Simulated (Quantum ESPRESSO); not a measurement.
**Electronic-structure run, with input and output: TaS$_{2}$ (part 1 of 2)**

System: TaS$_{2}$ (P-3m1, 3 atoms in the cell).
Method: Kohn-Sham DFT of a periodic cell, LDA, JTH 2.0 LDA, no spin polarisation (Quantum ESPRESSO 7.5).

The structure derives from an entry of the Crystallography Open Database.

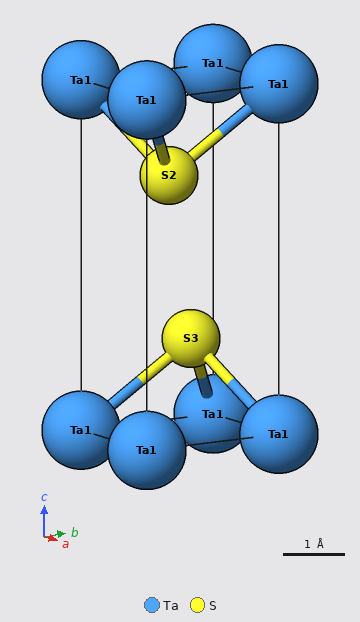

Figure 1. The structure as given in the input (ball-and-stick view of the cell of the calculation, seen slightly off an axis; atoms are numbered from 1 in the order of the input).

Input file
```
&CONTROL
  calculation = 'scf'
  prefix = 'pwscf'
  outdir = './tmp'
  pseudo_dir = './pseudo'
  tprnfor = .true.
  tstress = .true.
  disk_io = 'low'
/
&SYSTEM
  ibrav = 0
  nat = 3
  ntyp = 2
  ecutwfc = 36
  ecutrho = 216
  nbnd = 19
  occupations = 'smearing'
  smearing = 'fd'
  degauss = 0.00367493
/
&ELECTRONS
  conv_thr = 6d-10
  electron_maxstep = 120
  mixing_beta = 0.5
/
ATOMIC_SPECIES
Ta   180.9479 Ta.LDA_PW-JTH.UPF
S     32.0600 S.LDA_PW-JTH.UPF
CELL_PARAMETERS bohr
   6.3305825175    0.0000000000    0.0000000000
  -3.1652912587    5.4824452809    0.0000000000
   0.0000000000    0.0000000000   11.0737950903
ATOMIC_POSITIONS bohr
Ta     0.0000000000    0.0000000000    0.0000000000
S      3.1652912591    1.8274817601    8.3053463177
S     -0.0000000003    3.6549635208    2.7684487726
K_POINTS automatic
9 9 5 0 0 0
```

File bands.in
```
&CONTROL
  calculation = 'bands'
  prefix = 'pwscf'
  outdir = './tmp'
  pseudo_dir = './pseudo'
  disk_io = 'low'
  verbosity = 'high'
/
&SYSTEM
  ibrav = 0
  nat = 3
  ntyp = 2
  ecutwfc = 36
  ecutrho = 216
  nbnd = 19
  occupations = 'smearing'
  smearing = 'fd'
  degauss = 0.00367493
/
&ELECTRONS
  conv_thr = 1d-08
  electron_maxstep = 120
  mixing_beta = 0.5
  diago_full_acc = .true.
/
ATOMIC_SPECIES
Ta   180.9479 Ta.LDA_PW-JTH.UPF
S     32.0600 S.LDA_PW-JTH.UPF
CELL_PARAMETERS bohr
   6.3305825175    0.0000000000    0.0000000000
  -3.1652912587    5.4824452809    0.0000000000
   0.0000000000    0.0000000000   11.0737950903
ATOMIC_POSITIONS bohr
Ta     0.0000000000    0.0000000000    0.0000000000
S      3.1652912591    1.8274817601    8.3053463177
S     -0.0000000003    3.6549635208    2.7684487726
K_POINTS crystal
60
 0.0000000000  0.0000000000  0.0000000000 1
 0.0625000000  0.0000000000  0.0000000000 1
 0.1250000000  0.0000000000  0.0000000000 1
 0.1875000000  0.0000000000  0.0000000000 1
 0.2500000000  0.0000000000  0.0000000000 1
 0.3125000000  0.0000000000  0.0000000000 1
 0.3750000000  0.0000000000  0.0000000000 1
 0.4375000000  0.0000000000  0.0000000000 1
 0.5000000000  0.0000000000  0.0000000000 1
 0.4583333333  0.0833333333  0.0000000000 1
 0.4166666667  0.1666666667  0.0000000000 1
 0.3750000000  0.2500000000  0.0000000000 1
 0.3333333333  0.3333333333  0.0000000000 1
 0.2962962963  0.2962962963  0.0000000000 1
 0.2592592593  0.2592592593  0.0000000000 1
 0.2222222222  0.2222222222  0.0000000000 1
 0.1851851852  0.1851851852  0.0000000000 1
 0.1481481481  0.1481481481  0.0000000000 1
 0.1111111111  0.1111111111  0.0000000000 1
 0.0740740741  0.0740740741  0.0000000000 1
 0.0370370370  0.0370370370  0.0000000000 1
 0.0000000000  0.0000000000  0.0000000000 1
 0.0000000000  0.0000000000  0.1250000000 1
 0.0000000000  0.0000000000  0.2500000000 1
 0.0000000000  0.0000000000  0.3750000000 1
 0.0000000000  0.0000000000  0.5000000000 1
 0.0625000000  0.0000000000  0.5000000000 1
 0.1250000000  0.0000000000  0.5000000000 1
 0.1875000000  0.0000000000  0.5000000000 1
 0.2500000000  0.0000000000  0.5000000000 1
 0.3125000000  0.0000000000  0.5000000000 1
 0.3750000000  0.0000000000  0.5000000000 1
 0.4375000000  0.0000000000  0.5000000000 1
 0.5000000000  0.0000000000  0.5000000000 1
 0.4666666667  0.0666666667  0.5000000000 1
 0.4333333333  0.1333333333  0.5000000000 1
 0.4000000000  0.2000000000  0.5000000000 1
 0.3666666667  0.2666666667  0.5000000000 1
 0.3333333333  0.3333333333  0.5000000000 1
 0.3030303030  0.3030303030  0.5000000000 1
 0.2727272727  0.2727272727  0.5000000000 1
 0.2424242424  0.2424242424  0.5000000000 1
 0.2121212121  0.2121212121  0.5000000000 1
 0.1818181818  0.1818181818  0.5000000000 1
 0.1515151515  0.1515151515  0.5000000000 1
 0.1212121212  0.1212121212  0.5000000000 1
 0.0909090909  0.0909090909  0.5000000000 1
 0.0606060606  0.0606060606  0.5000000000 1
 0.0303030303  0.0303030303  0.5000000000 1
 0.0000000000  0.0000000000  0.5000000000 1
 0.5000000000  0.0000000000  0.5000000000 1
 0.5000000000  0.0000000000  0.3750000000 1
 0.5000000000  0.0000000000  0.2500000000 1
 0.5000000000  0.0000000000  0.1250000000 1
 0.5000000000  0.0000000000  0.0000000000 1
 0.3333333333  0.3333333333  0.0000000000 1
 0.3333333333  0.3333333333  0.1250000000 1
 0.3333333333  0.3333333333  0.2500000000 1
 0.3333333333  0.3333333333  0.3750000000 1
 0.3333333333  0.3333333333  0.5000000000 1
```

Hardware: 1 thread of Arm Neoverse V2, 24 GiB of memory available, shared host.

Launch command:
```bash
OMP_NUM_THREADS=1 pw.x -in pw.in > pw.out
OMP_NUM_THREADS=1 pw.x -in bands.in > bands.out
```

Log
```
This program is part of the open-source Quantum ESPRESSO suite
     for quantum simulation of materials; please cite
         "P. Giannozzi et al., J. Phys.:Condens. Matter 21 395502 (2009);
         "P. Giannozzi et al., J. Phys.:Condens. Matter 29 465901 (2017);
         "P. Giannozzi et al., J. Chem. Phys. 152 154105 (2020);
          URL
     in publications or presentations arising from this work. More details at

     file Ta.LDA_PW-JTH.UPF: wavefunction(s)  5S 6S 5P 6P 5D 0D renormalized
     file S.LDA_PW-JTH.UPF: wavefunction(s)  3S 0S 3P 0P renormalized
     Message from routine setup:
     using ibrav=0 with symmetry is DISCOURAGED, use correct ibrav instead

     G-vector sticks info
     --------------------
     sticks:   dense  smooth     PW     G-vecs:    dense   smooth      PW
     Sum         595     397    121                20613    11191    1979

     Using Slab Decomposition

     bravais-lattice index     =            0
     lattice parameter (alat)  =       6.3306  a.u.
     unit-cell volume          =     384.3390 (a.u.)^3
     number of atoms/cell      =            3
     number of atomic types    =            2
     number of electrons       =        25.00
     number of Kohn-Sham states=           19
     kinetic-energy cutoff     =      36.0000  Ry
     charge density cutoff     =     216.0000  Ry
     scf convergence threshold =      6.0E-10
     mixing beta               =       0.5000
     number of iterations used =            8  plain     mixing
     Exchange-correlation= SLA PW NOGX NOGC
                           (   1   4   0   0   0   0   0)

     celldm(1)=   6.330583  celldm(2)=   0.000000  celldm(3)=   0.000000
     celldm(4)=   0.000000  celldm(5)=   0.000000  celldm(6)=   0.000000

     crystal axes: (cart. coord. in units of alat)
               a(1) = (   1.000000   0.000000   0.000000 )
               a(2) = (  -0.500000   0.866025   0.000000 )
               a(3) = (   0.000000   0.000000   1.749254 )

     reciprocal axes: (cart. coord. in units 2 pi/alat)
               b(1) = (  1.000000  0.577350 -0.000000 )
               b(2) = (  0.000000  1.154701  0.000000 )
               b(3) = (  0.000000 -0.000000  0.571672 )

     PseudoPot. # 1 for Ta read from file:
     Ta.LDA_PW-JTH.UPF
     Pseudo is Projector augmented-wave + core cor, Zval = 13.0
     Generated using ATOMPAW code
     Shape of augmentation charge: SINC**2
     Using radial grid of 1120 points,  6 beta functions with:
                l(1) =   0
                l(2) =   0
                l(3) =   1
                l(4) =   1
                l(5) =   2
                l(6) =   2
     Q(r) pseudized with 0 coefficients

     PseudoPot. # 2 for S  read from file:
     S.LDA_PW-JTH.UPF
     Pseudo is Projector augmented-wave + core cor, Zval =  6.0
     Generated using ATOMPAW code
     Shape of augmentation charge: SINC**2
     Using radial grid of  999 points,  4 beta functions with:
                l(1) =   0
                l(2) =   0
                l(3) =   1
                l(4) =   1
     Q(r) pseudized with 0 coefficients

     atomic species   valence    mass     pseudopotential
     Ta               13.00   180.94790     Ta( 1.00)
     S                 6.00    32.06000     S ( 1.00)

     12 Sym. Ops., with inversion, found

   Cartesian axes

     site n.     atom                  positions (alat units)
         1        Ta     tau(   1) = (   0.0000000   0.0000000   0.0000000  )
         2        S      tau(   2) = (   0.5000000   0.2886751   1.3119403  )
         3        S      tau(   3) = (  -0.0000000   0.5773503   0.4373134  )

     number of k points=    50  Fermi-Dirac smearing, width (Ry)=  0.0037
                       cart. coord. in units 2pi/alat
        k(    1) = (   0.0000000   0.0000000   0.0000000), wk =   0.0049383
        k(    2) = (   0.0000000   0.0000000   0.1143345), wk =   0.0098765
        k(    3) = (   0.0000000   0.0000000   0.2286689), wk =   0.0098765
        k(    4) = (   0.0000000   0.1283001   0.0000000), wk =   0.0296296
        k(    5) = (   0.0000000   0.1283001   0.1143345), wk =   0.0296296
        k(    6) = (   0.0000000   0.1283001   0.2286689), wk =   0.0296296
        k(    7) = (   0.0000000   0.2566001   0.0000000), wk =   0.0296296
        k(    8) = (   0.0000000   0.2566001   0.1143345), wk =   0.0296296
        k(    9) = (   0.0000000   0.2566001   0.2286689), wk =   0.0296296
        k(   10) = (   0.0000000   0.3849002   0.0000000), wk =   0.0296296
        k(   11) = (   0.0000000   0.3849002   0.1143345), wk =   0.0296296
        k(   12) = (   0.0000000   0.3849002   0.2286689), wk =   0.0296296
        k(   13) = (   0.0000000   0.5132002   0.0000000), wk =   0.0296296
        k(   14) = (   0.0000000   0.5132002   0.1143345), wk =   0.0296296
        k(   15) = (   0.0000000   0.5132002   0.2286689), wk =   0.0296296
        k(   16) = (   0.1111111   0.1924501   0.0000000), wk =   0.0296296
        k(   17) = (   0.1111111   0.1924501   0.1143345), wk =   0.0592593
        k(   18) = (   0.1111111   0.1924501   0.2286689), wk =   0.0592593
        k(   19) = (   0.1111111   0.3207501   0.0000000), wk =   0.0592593
        k(   20) = (   0.1111111   0.3207501   0.1143345), wk =   0.0592593
        k(   21) = (   0.1111111   0.3207501   0.2286689), wk =   0.0592593
        k(   22) = (   0.1111111   0.4490502   0.0000000), wk =   0.0592593
        k(   23) = (   0.1111111   0.4490502   0.1143345), wk =   0.0592593
        k(   24) = (   0.1111111   0.4490502   0.2286689), wk =   0.0592593
        k(   25) = (   0.1111111   0.5773503   0.0000000), wk =   0.0296296
        k(   26) = (   0.1111111   0.5773503   0.1143345), wk =   0.0592593
        k(   27) = (   0.1111111   0.5773503   0.2286689), wk =   0.0592593
        k(   28) = (   0.2222222   0.3849002   0.0000000), wk =   0.0296296
        k(   29) = (   0.2222222   0.3849002   0.1143345), wk =   0.0592593
        k(   30) = (   0.2222222   0.3849002   0.2286689), wk =   0.0592593
        k(   31) = (   0.2222222   0.5132002   0.0000000), wk =   0.0592593
        k(   32) = (   0.2222222   0.5132002   0.1143345), wk =   0.0592593
        k(   33) = (   0.2222222   0.5132002   0.2286689), wk =   0.0592593
        k(   34) = (   0.3333333   0.5773503   0.0000000), wk =   0.0098765
        k(   35) = (   0.3333333   0.5773503   0.1143345), wk =   0.0197531
        k(   36) = (   0.3333333   0.5773503   0.2286689), wk =   0.0197531
        k(   37) = (   0.0000000   0.1283001  -0.1143345), wk =   0.0296296
        k(   38) = (   0.0000000   0.1283001  -0.2286689), wk =   0.0296296
        k(   39) = (   0.0000000   0.2566001  -0.1143345), wk =   0.0296296
        k(   40) = (   0.0000000   0.2566001  -0.2286689), wk =   0.0296296
        k(   41) = (   0.0000000   0.3849002  -0.1143345), wk =   0.0296296
        k(   42) = (   0.0000000   0.3849002  -0.2286689), wk =   0.0296296
        k(   43) = (   0.0000000   0.5132002  -0.1143345), wk =   0.0296296
        k(   44) = (   0.0000000   0.5132002  -0.2286689), wk =   0.0296296
        k(   45) = (  -0.1111111   0.3207501  -0.1143345), wk =   0.0592593
        k(   46) = (  -0.1111111   0.3207501  -0.2286689), wk =   0.0592593
        k(   47) = (  -0.1111111   0.4490502  -0.1143345), wk =   0.0592593
        k(   48) = (  -0.1111111   0.4490502  -0.2286689), wk =   0.0592593
        k(   49) = (  -0.2222222   0.5132002  -0.1143345), wk =   0.0592593
        k(   50) = (  -0.2222222   0.5132002  -0.2286689), wk =   0.0592593

     Dense  grid:    20613 G-vectors     FFT dimensions: (  30,  30,  54)

     Smooth grid:    11191 G-vectors     FFT dimensions: (  25,  25,  45)

     Check: negative core charge=   -0.000014

     Initial potential from superposition of free atoms

     starting charge      24.9993, renormalised to      25.0000

     negative rho (up, down):  9.171E-02 0.000E+00
     Starting wfcs are   34 randomized atomic wfcs

     Self-consistent Calculation

     iteration #  1     ecut=    36.00 Ry     beta= 0.50
     Davidson diagonalization with overlap
     ethr =  1.00E-02,  avg # of iterations =  4.4

     Threshold (ethr) on eigenvalues was too large:
     Diagonalizing with lowered threshold

     Davidson diagonalization with overlap
     ethr =  4.85E-04,  avg # of iterations =  3.3

     negative rho (up, down):  1.001E-01 0.000E+00

     total energy              =    -836.60845353 Ry
     estimated scf accuracy    <       0.13235855 Ry

     iteration #  2     ecut=    36.00 Ry     beta= 0.50
     Davidson diagonalization with overlap
     ethr =  5.29E-04,  avg # of iterations =  2.0

     negative rho (up, down):  1.010E-01 0.000E+00

     total energy              =    -836.62105513 Ry
     estimated scf accuracy    <       0.06682262 Ry

     iteration #  3     ecut=    36.00 Ry     beta= 0.50
     Davidson diagonalization with overlap
     ethr =  2.67E-04,  avg # of iterations =  2.1

     negative rho (up, down):  1.029E-01 0.000E+00

     total energy              =    -836.63677710 Ry
     estimated scf accuracy    <       0.02219947 Ry

     iteration #  4     ecut=    36.00 Ry     beta= 0.50
     Davidson diagonalization with overlap
     ethr =  8.88E-05,  avg # of iterations =  1.1

     negative rho (up, down):  1.044E-01 0.000E+00

     total energy              =    -836.63951035 Ry
     estimated scf accuracy    <       0.00052474 Ry

     iteration #  5     ecut=    36.00 Ry     beta= 0.50
     Davidson diagonalization with overlap
     ethr =  2.10E-06,  avg # of iterations =  7.0

     negative rho (up, down):  1.045E-01 0.000E+00

     total energy              =    -836.63960352 Ry
     estimated scf accuracy    <       0.00007019 Ry

     iteration #  6     ecut=    36.00 Ry     beta= 0.50
     Davidson diagonalization with overlap
     ethr =  2.81E-07,  avg # of iterations =  2.1

     negative rho (up, down):  1.044E-01 0.000E+00

     total energy              =    -836.63962013 Ry
     estimated scf accuracy    <       0.00000095 Ry

     iteration #  7     ecut=    36.00 Ry     beta= 0.50
     Davidson diagonalization with overlap
     ethr =  3.78E-09,  avg # of iterations =  4.5

     negative rho (up, down):  1.044E-01 0.000E+00

     total energy              =    -836.63962095 Ry
     estimated scf accuracy    <       0.00000018 Ry

     iteration #  8     ecut=    36.00 Ry     beta= 0.50
     Davidson diagonalization with overlap
     ethr =  7.11E-10,  avg # of iterations =  3.1

     negative rho (up, down):  1.044E-01 0.000E+00

     total energy              =    -836.63962100 Ry
     estimated scf accuracy    <       0.00000010 Ry

     iteration #  9     ecut=    36.00 Ry     beta= 0.50
     Davidson diagonalization with overlap
     ethr =  4.09E-10,  avg # of iterations =  1.9

     negative rho (up, down):  1.044E-01 0.000E+00

     total energy              =    -836.63962101 Ry
     estimated scf accuracy    <          8.2E-09 Ry

     iteration # 10     ecut=    36.00 Ry     beta= 0.50
     Davidson diagonalization with overlap
     ethr =  3.30E-11,  avg # of iterations =  3.3

     negative rho (up, down):  1.044E-01 0.000E+00

     total energy              =    -836.63962101 Ry
     estimated scf accuracy    <          1.4E-09 Ry

     iteration # 11     ecut=    36.00 Ry     beta= 0.50
     Davidson diagonalization with overlap
     ethr =  5.46E-12,  avg # of iterations =  2.0

     negative rho (up, down):  1.044E-01 0.000E+00

     End of self-consistent calculation

          k = 0.0000 0.0000 0.0000 (  1377 PWs)   bands (ev):

   -58.3613 -24.8268 -24.8028 -24.8028  -4.7008  -2.5945   3.3816   6.1420
     6.1420   9.0975   9.6462   9.6462  10.3679  10.3679  10.6007  14.4600
    14.4600  15.5328  15.7344

          k = 0.0000 0.0000 0.1143 (  1377 PWs)   bands (ev):

   -58.3613 -24.8269 -24.8028 -24.8028  -4.6206  -2.7622   3.7323   6.1517
     6.1517   8.2261   9.5962   9.5962  10.3582  10.3582  11.1241  14.6010
    14.6010  15.5359  16.2812

          k = 0.0000 0.0000 0.2287 (  1389 PWs)   bands (ev):
```

Time and hardware: the LDA band structure behind this (3 atoms in its input) took 40 s of wall time on one thread of Arm Neoverse V2. The machine was shared with other jobs.
